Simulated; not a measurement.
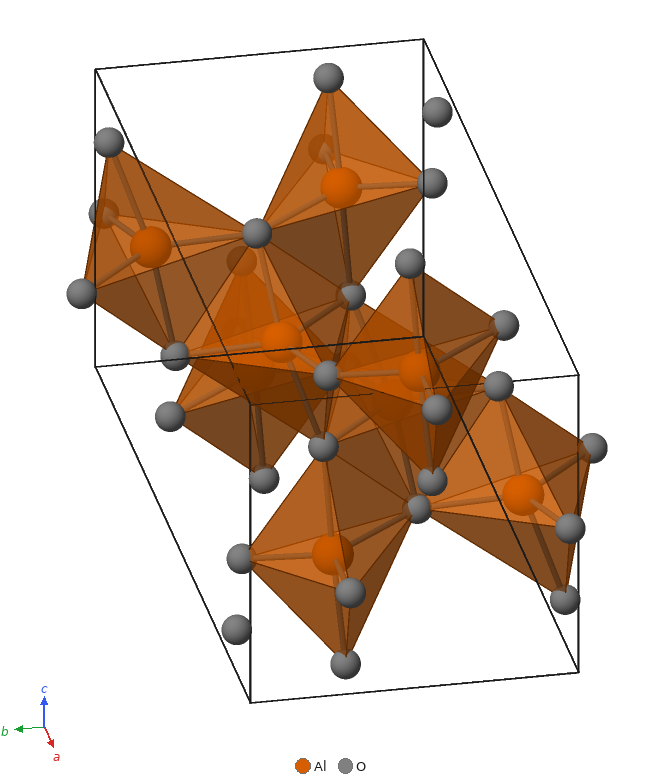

The figure gives a polyhedral picture of the atoms, viewed from a general direction. The conventional unit cell is drawn as a box. A few atoms beyond the faces are included.

Al₂O₃, space group C2/c (No. 15), a = 8.74 Å, b = 5.71 Å, c = 5.09 Å, α = 90.00°, β = 114.42°, γ = 90.00°.

Run with DFT, PBE, plane waves, PAW and these settings: a 420 eV plane-wave basis, k-points about 0.23 Å⁻¹ apart, Fermi-Dirac smearing of 0.02 eV, no spin polarisation.

### Is it conducting or gapped at this level?

An insulator at this level, with a gap of 4.79 eV, indirect, though the smallest direct gap is only 7 meV larger.

### How far is the cell from zero pressure?

The computed pressure is 5.3 GPa (compressed: it would expand).

Origin of the cell: a structure listed in the Materials Project. Earlier steps of the study may have refined or changed the cell and positions. The program was used for an electronic-structure calculation on it.

At this level of theory the cell isn't at rest (compressed, at 5 GPa), so its distances can differ from those at equilibrium, the more so the softer the solid.

Time and hardware: the PBE band structure behind this (10 atoms in its input) took 5.3 s on 4 threads of Arm Neoverse V2, with a peak memory of 0.53 GiB. The command was `dft run input.yaml --threads 4 --pin off --max-ram 6451MiB --backend cpu --events-out ev --progress --plain --runs-dir out`. The host was shared, so the time is rough. The program was a development build.
